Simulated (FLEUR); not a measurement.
# TiAs: 7 runs along one coordinate

System: TiAs (P6₃/mmc, 4 atoms in the cell).
Method: Kohn-Sham DFT of a periodic cell, PBEsol, all-electron, no spin polarisation (FLEUR MaX-R8.1 (later development tree)).

The 7 runs differ only in the geometry, by an even scaling of the cell at fixed fractional positions. The structure derives from a Materials Project entry.

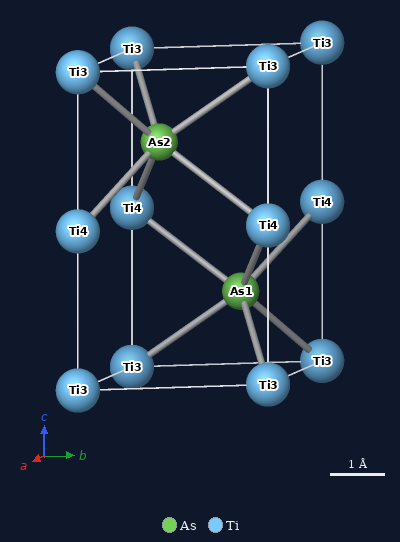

Figure 1. The structure of run 4 (ball-and-stick view of the cell of the calculation, seen slightly off an axis; atoms are numbered from 1 in the order of the input). An atom can appear more than once, as a periodic image.

## Input of run 4
```
<?xml version="1.0" encoding="UTF-8" standalone="no"?>
<fleurInput fleurInputVersion="0.39">
   <comment>
      TiAs                                                                                                
   </comment>
   <calculationSetup>
      <cutoffs Kmax="4.43" Gmax="13.7" GmaxXC="13.7" numbands="0"/>
      <scfLoop itmax="60" minDistance="0.00001" maxIterBroyd="15" imix="Anderson" alpha="0.05" precondParam="0.0" spinf="2.0" sdNocoIR="T"/>
      <coreElectrons ctail="T" frcor="F" kcrel="0" coretail_lmax="0"/>
      <xcFunctional name="PBEs" relativisticCorrections="F"/>
      <magnetism jspins="1"/>
      <soc l_soc="F" theta="0.0" phi="0.0" spav="F"/>
      <expertModes spex="0" secvar="F"/>
      <geometryOptimization l_f="T" forcealpha="1.0" forcemix="BFGS" epsdisp="0.0005" epsforce="0.0002"/>
      <ldaU l_linMix="F" mixParam="0.05" spinf="1.0"/>
   </calculationSetup>
   <cell>
      <bzIntegration valenceElectrons="66.0" mode="hist" fermiSmearingEnergy="0.00183747">
         <kPointListSelection listName="default-1"/>
         <!-- k-points included here -->
         <xi:include xmlns:xi="http://www.w3.org/2001/XInclude" href="kpts.xml"> </xi:include>
      </bzIntegration>
      <!-- symmetry operations included here -->
      <xi:include xmlns:xi="http://www.w3.org/2001/XInclude" href="sym.xml"> </xi:include>
      <bulkLattice scale="1.0">
         <bravaisMatrix>
            <row-1>    6.9545464663337597     0.0000000000000000     0.0000000000000000</row-1>
            <row-2>   -3.4772732331668799     6.0228139116534063     0.0000000000000000</row-2>
            <row-3>    0.0000000000000000     0.0000000000000000    11.3830809713799539</row-3>
         </bravaisMatrix>
      </bulkLattice>
   </cell>
   <atomSpecies>
      <species name="Arsenic (As)" element="As" atomicNumber="33">
         <mtSphere radius="2.21" gridPoints="753" logIncrement="0.016"/>
         <atomicCutoffs lmax="9" lnonsphr="9"/>
         <electronConfig flipSpins="F">
            <coreConfig>(1s1/2) (2s1/2) (2p1/2) (2p3/2) (3s1/2)</coreConfig>
            <valenceConfig>(3p1/2) (3p3/2) (4s1/2) (3d3/2) (3d5/2) (4p1/2) (4p3/2)</valenceConfig>
            <stateOccupation state="(4p1/2)" spinUp="0.500000" spinDown="0.500000"/>
            <stateOccupation state="(4p3/2)" spinUp="1.000000" spinDown="1.000000"/>
         </electronConfig>
         <energyParameters s="4" p="4" d="3" f="4"/>
         <lo type="SCLO" l="1" n="3" eDeriv="0"/>
         <lo type="SCLO" l="1" n="3" eDeriv="1"/>
         <lo type="HELO" l="2" n="4" eDeriv="0"/>
         <lo type="HELO" l="2" n="4" eDeriv="1"/>
         <lo type="SCLO" l="0" n="4" eDeriv="2"/>
         <lo type="SCLO" l="3" n="4" eDeriv="2"/>
      </species>
      <species name="Titanium (Ti)" element="Ti" atomicNumber="22">
         <mtSphere radius="2.21" gridPoints="753" logIncrement="0.016"/>
         <atomicCutoffs lmax="9" lnonsphr="9"/>
         <electronConfig flipSpins="F">
            <coreConfig>(1s1/2) (2s1/2) (2p1/2) (2p3/2)</coreConfig>
            <valenceConfig>(3s1/2) (3p1/2) (3p3/2) (4s1/2) (3d3/2) (3d5/2)</valenceConfig>
            <stateOccupation state="(3d3/2)" spinUp="0.400000" spinDown="0.400000"/>
            <stateOccupation state="(3d5/2)" spinUp="0.600000" spinDown="0.600000"/>
         </electronConfig>
         <energyParameters s="4" p="4" d="3" f="4"/>
         <lo type="SCLO" l="0" n="3" eDeriv="0"/>
         <lo type="SCLO" l="1" n="3" eDeriv="0"/>
         <lo type="SCLO" l="1" n="3" eDeriv="1"/>
         <lo type="SCLO" l="2" n="3" eDeriv="2"/>
         <lo type="SCLO" l="3" n="4" eDeriv="2"/>
      </species>
   </atomSpecies>
   <atomGroups>
      <atomGroup species="Arsenic (As)">
         <relPos label="                   1">1.000/3.000 -1.000/3.000 1.000/4.000</relPos>
         <relPos label="                   2">-1.000/3.000 1.000/3.000 -1.000/4.000</relPos>
         <force calculate="T" relaxXYZ="TTT"/>
      </atomGroup>
      <atomGroup species="Titanium (Ti)">
         <relPos label="                   3">.0000000000 .0000000000 .0000000000</relPos>
         <relPos label="                   4">.0000000000 .0000000000 1.000/2.000</relPos>
         <force calculate="T" relaxXYZ="TTT"/>
      </atomGroup>
   </atomGroups>
   <output dos="F" band="F" slice="F">
      <checks vchk="F" cdinf="F"/>
      <bandDOS minEnergy="-.5*Htr" maxEnergy="0.5*Htr" sigma="0.015" storeEVData="T"/>
      <vacuumDOS vacdos="F" integ="F" star="F" nstars="0" locx1="0.0" locy1="0.0" locx2="0.0" locy2="0.0" nstm="0" tworkf="0.0"/>
      <unfoldingBand unfoldBand="F" supercellX="1" supercellY="1" supercellZ="1"/>
      <plotting iplot="0" polar="F">
         <plot TwoD="T" vec1="  1.0  0.0  0.0" vec2="  0.0  1.0  0.0" vec3="  0.0  0.0  1.0" zero="  0.0  0.0  0.0" file="plot"/>
      </plotting>
      <chargeDensitySlicing numkpt="0" minEigenval="0.0" maxEigenval="0.0" nnne="0" pallst="F"/>
      <specialOutput eonly="F"/>
      <moessbauerParams electricFieldGradient="T" isomerShift="T" coreHyperfine="T" valenceHyperfine="T"/>
      <magneticCircularDichroism mcd="F" energyLo="-10.0" energyUp="0.0"/>
   </output>
  <!-- We include the file relax.xml here to enable relaxations (see documentation) -->
  <xi:include xmlns:xi="http://www.w3.org/2001/XInclude" href="relax.xml"> <xi:fallback/> </xi:include>
</fleurInput>
```

Command:
```bash
inpgen -f crystal.txt -profile fastHighL; fleur_MPI
```

Run 2 has the same physical settings and fractional positions; its lattice vectors (Å) are:
```
   3.630449    0.000000    0.000000
  -1.815225    3.144061    0.000000
   0.000000    0.000000    5.942256
```

## Results, with one run withheld

| run | volume per atom (Å³) | free energy per atom, from the lowest run given (meV) |
| --- | --- | --- |
| 1 | 16.603 | 7.18 |
| 2 | 16.957 | ? |
| 3 | 17.310 | 0.00 |
| 4 | 17.663 | 5.20 |
| 5 | 18.017 | 15.41 |
| 6 | 18.370 | 30.16 |
| 7 | 18.723 | 48.97 |

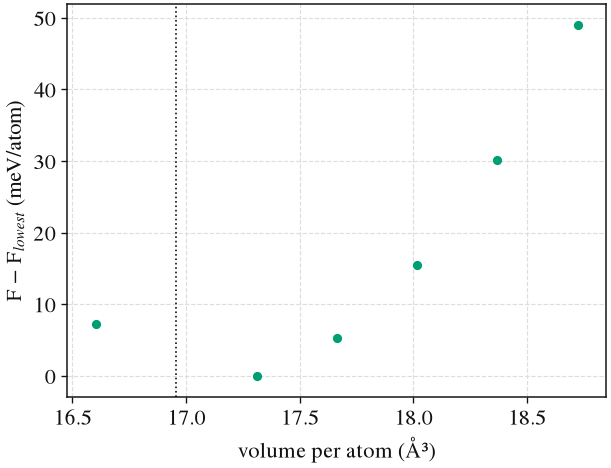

Figure 2. Free energy per atom of the runs given; the dotted line marks run 2.

Fit the runs given and predict run 2.

A cubic polynomial in V^(−2/3) (the Birch–Murnaghan form), fitted to the 6 runs given, misses them by at most 0.02 meV per atom. With x = V^(−2/3) − 0.14692 Å⁻², it reads F = 7.4363 − 4675.2 x + 6.8477e+05 x² + 5.7609e+05 x³ (meV per atom). At run 2 it gives 0.46 meV per atom, and the run itself gives 0.46. The fit has its minimum at 17.158 Å³ per atom, where V d²F/dV² gives 130 GPa. Cell shape and fractional positions are held, so this is the stiffness under even scaling; the relaxed bulk modulus wasn't computed.

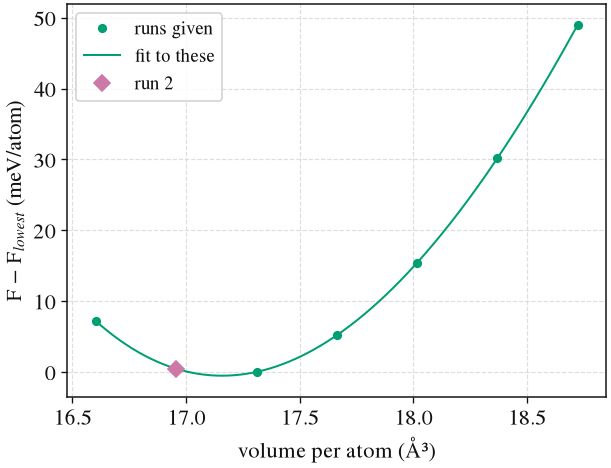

Figure 3. The fit and the withheld run.

## Output (run 2)
```
Welcome to FLEUR        (www.flapw.de)
      MaX-Release 8.1          (www.max-centre.eu)

 ========== k-point set info ==========
 Selected k-point list: default-1
 k-point list type: mesh
 8 x 8 x 5
 Number of k points: 30

 ------------Calculation Setup---------------------------
 Number of MPI-tasks      :            1
 Number of PE/node        :            1
 Number of OMP-threads    :            1
 Most efficient MPI parallelization for:
           1           2           3           5           6          10          15          30
 Additional eigenvalue parallelization possible
 Number of basis functions:          855
 Approximate size of matrices (H+S) per k-point:         0.011 GB
 --------------------------------------------------------

 Iteration:     1   Distance:       7.62069873 me/bohr^3

 Iteration:     2   Distance:       6.83890050 me/bohr^3

 Iteration:     3   Distance:       3.66339362 me/bohr^3

 Iteration:     4   Distance:       2.71675609 me/bohr^3

 Iteration:     5   Distance:       1.56903228 me/bohr^3

 Iteration:     6   Distance:       0.94338467 me/bohr^3

 Iteration:     7   Distance:       0.29920414 me/bohr^3

 Iteration:     8   Distance:       0.06856506 me/bohr^3

 Iteration:     9   Distance:       0.05094057 me/bohr^3

 Iteration:    10   Distance:       0.00480064 me/bohr^3

 Iteration:    11   Distance:       0.00267558 me/bohr^3

 Iteration:    12   Distance:       0.00145772 me/bohr^3

 Iteration:    13   Distance:       0.00012307 me/bohr^3

 Iteration:    14   Distance:       0.00012569 me/bohr^3

 Iteration:    15   Distance:       0.00006230 me/bohr^3

 Iteration:    16   Distance:       0.00005020 me/bohr^3

 Iteration:    17   Distance:       0.00001765 me/bohr^3

 Iteration:    18   Distance:       0.00000646 me/bohr^3

 ********************************************************************
 Run finished successfully
 Stop message:
   all done
 ********************************************************************
```

Wall-clock times with 4 atoms in the input: PBEsol equation of state (6 runs), 2.2 to 2.6 min each; PBEsol single point, 3.4 min. They ran on one thread of Arm Neoverse V2. This isn't a like-for-like benchmark. The hosts were shared with other jobs, which can slow a run.
